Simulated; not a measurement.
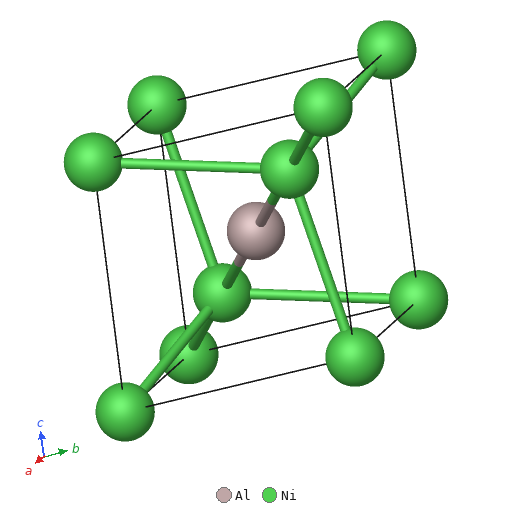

System: AlNi₃, space group Fm-3m (No. 225). The picture shows the cell.

The given structure:
```xyz
4
Lattice="0.0000 2.7984 2.7984 2.7984 0.0000 2.7984 2.7984 2.7984 0.0000" Properties=species:S:1:pos:R:3 pbc="T T T"
Al    2.7984    2.7984    2.7984
Ni    1.3992    1.3992    1.3992
Ni    0.0000    0.0000    0.0000
Ni    4.1976    4.1976    4.1976
```

Calculation: all atoms of one element of a crystal moved along a line, all else fixed, by plane-wave density functional theory with PAW datasets, free energies less that of the undisturbed cell; scalar-relativistic. Level: PBEsol, no spin polarisation.

wave cutoff 420 eV; k mesh 14×14×14; occupations Gaussian; smearing width 0.15 eV; k shift (0, 0, 0) (mesh steps); start relaxed; moved element Al; direction (1, 0, 0) (Cartesian unit vector).

The points at displacement −0.075, −0.025, 0.05 and 0.1 follow from computed ones by symmetry.

Describe the result: the energy change and force along the direction (sum over moved atoms) against displacement. The displacement takes the values −0.1000, −0.0750, −0.0500, −0.0250, 0.0000, 0.0125, 0.0250, 0.0375, 0.0500, 0.0625, 0.0750, 0.0875, 0.1000 Å.

The energy rises on both sides of the starting structure, which is therefore the lowest of these points. The energy change is 0.0462 eV/cell at displacement −0.1000 Å and 0.0462 eV/cell at 0.1000 Å; the lowest computed point is at displacement 0.0000 Å (0.0000 eV/cell), and no other minimum shows. The force along the direction (sum over moved atoms) falls from 0.92 eV/Å at displacement −0.1000 Å to −0.92 eV/Å at 0.1000 Å, and changes sign near 0.000 Å. The harmonic force constant k (E = k x²/2 near the start) is 9.23 eV/Å².

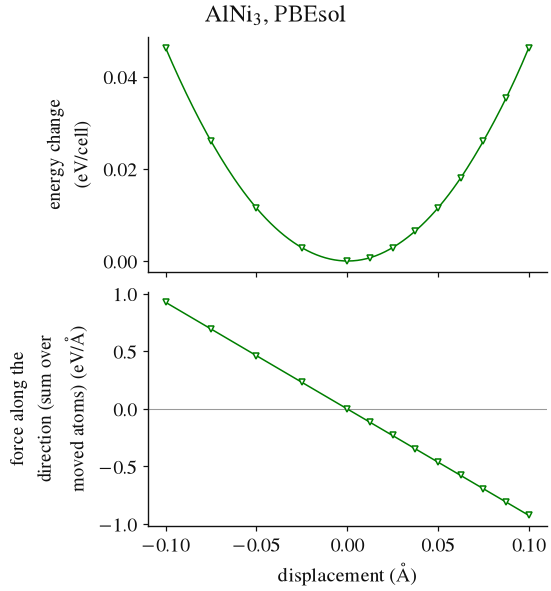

Limits of the calculation: no spin polarisation, a magnetic state may lie lower.

Run times: 9 of the runs behind this (PBEsol single point; inputs of 4 atoms) took 5 to 31 s of wall time each (median 15 s), on one thread of Intel Xeon 6975P-C (Granite Rapids). Launch command: `dft run input.yaml --threads 1 --pin off --max-ram 2560MiB --backend cpu --events-out ev --progress --plain --runs-dir out`. The hosts were shared, and the program was a development build.
